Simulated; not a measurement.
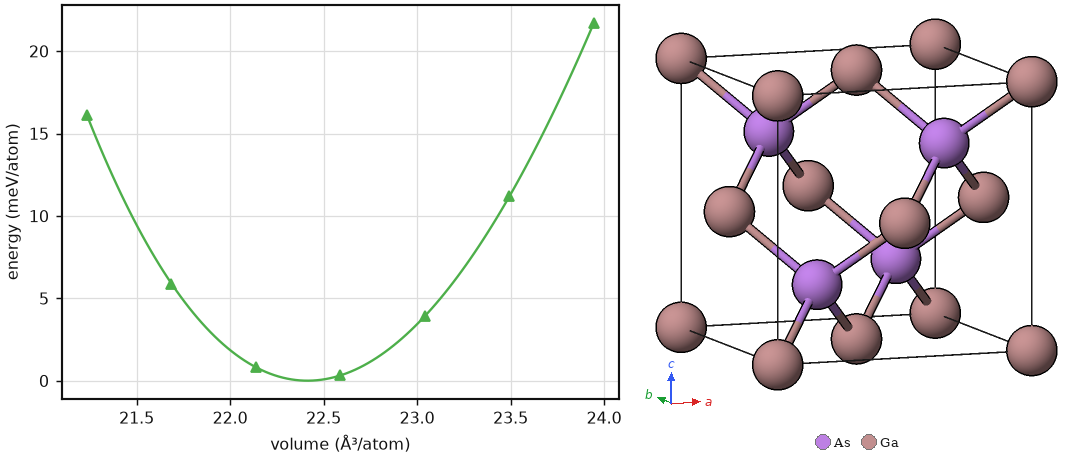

The plot gives the computed energy against volume for GaAs, space group F-43m (No. 216). The conventional cell is drawn beside the plot.

The given structure:
```
CELL_PARAMETERS angstrom
0.00000 2.82685 2.82685
2.82685 0.00000 2.82685
2.82685 2.82685 0.00000
ATOMIC_POSITIONS crystal
As 0.75000 0.75000 0.75000
Ga 0.00000 0.00000 0.00000
```

How it was computed, with an electronic-structure code: plane-wave DFT, no spin polarisation; energies at scaled volumes of the given cell, shape and fractions fixed, counted from the fit's minimum, third-order Birch-Murnaghan fit. Level: r2SCAN with D3(BJ).

- k mesh: 8×8×8
- occupations: Fermi–Dirac
- smearing width: 0.05 eV
- potentials: built-in PAW
- wave cutoff: 500 eV
- density cutoff: 2000 eV

From this curve and the settings, what does the calculation give for the pressure at the same points?

The pressure falls from 4.60 GPa at volume 21.23 Å³/atom to −4.27 GPa at 23.95 Å³/atom, and changes sign near 22.42 Å³/atom.

| volume (Å³/atom) | pressure (GPa) |
| --- | --- |
| 21.23 | 4.60 |
| 21.69 | 2.68 |
| 22.14 | 0.96 |
| 22.59 | −0.58 |
| 23.04 | −1.95 |
| 23.49 | −3.18 |
| 23.95 | −4.27 |

Run time: the r2SCAN+D3(BJ) equation of state behind this (2 atoms in its input) needed 22 s of wall time on 2 threads of Arm Neoverse V1. The host was shared, so the time is rough. The program was a development build.
